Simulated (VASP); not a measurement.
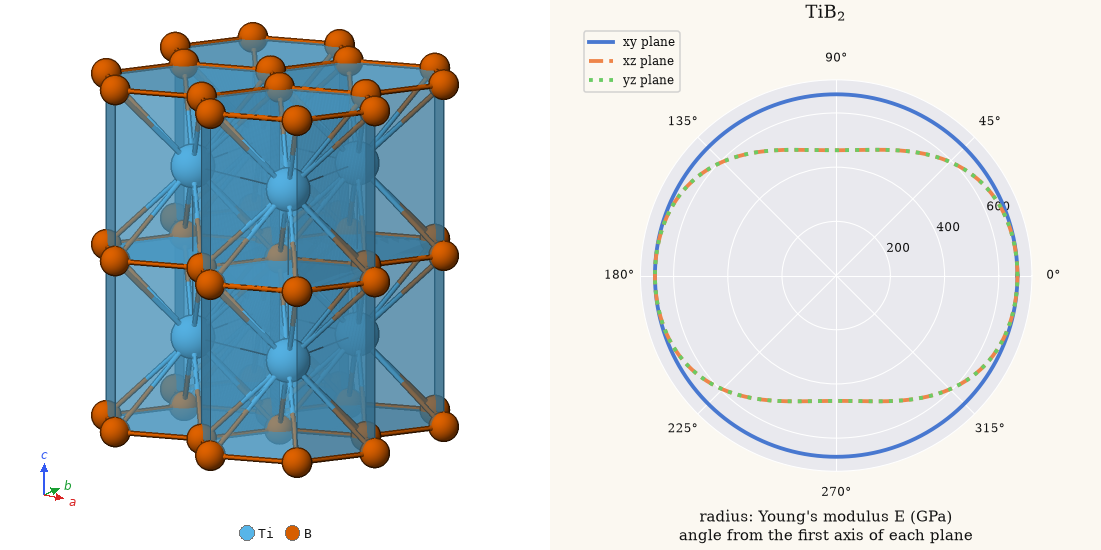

The plot gives the computed Young's modulus as a function of direction in the xy, xz and yz planes for TiB₂, space group P6/mmm (No. 191). The cell is drawn beside the plot.

Starting cell:
```xyz
3
Lattice="3.0206 0.0000 0.0000 -1.5103 2.6159 0.0000 0.0000 0.0000 3.1809" Properties=species:S:1:pos:R:3 pbc="T T T"
Ti    0.0000    0.0000    0.0000
B     1.5103    0.8720    1.5905
B     0.0000    1.7440    1.5905
```

Computed with VASP 6.6.1: plane-wave DFT, no spin polarisation; elastic constants in Voigt order on the axes of the given cell. Level: PBEsol.

- k mesh: 7×7×6
- occupations: Gaussian
- smearing width: 0.02 eV
- potentials: VASP PAW PBE potentials, recommended
- wave cutoff: 600 eV
- read at: relaxed cell

The cell shown is the relaxed one, at which the result was read.

Between which limits does E lie over all directions?

Answer. Over all directions E runs from 463 to 669 GPa, a ratio of 1.45.

What is E along the Cartesian axes and along their diagonal?

Answer. E is 669 GPa along x, 669 GPa along y and 463 GPa along z, and 629 GPa along the body diagonal x + y + z.

The PBEsol elastic-constant run behind this (3 atoms in its input) took 3.6 min of wall time on one MPI rank of Intel Xeon Platinum 8488C (Sapphire Rapids). The command was `mpirun -np 1 vasp_std > vasp.out`. The host was shared with other jobs.
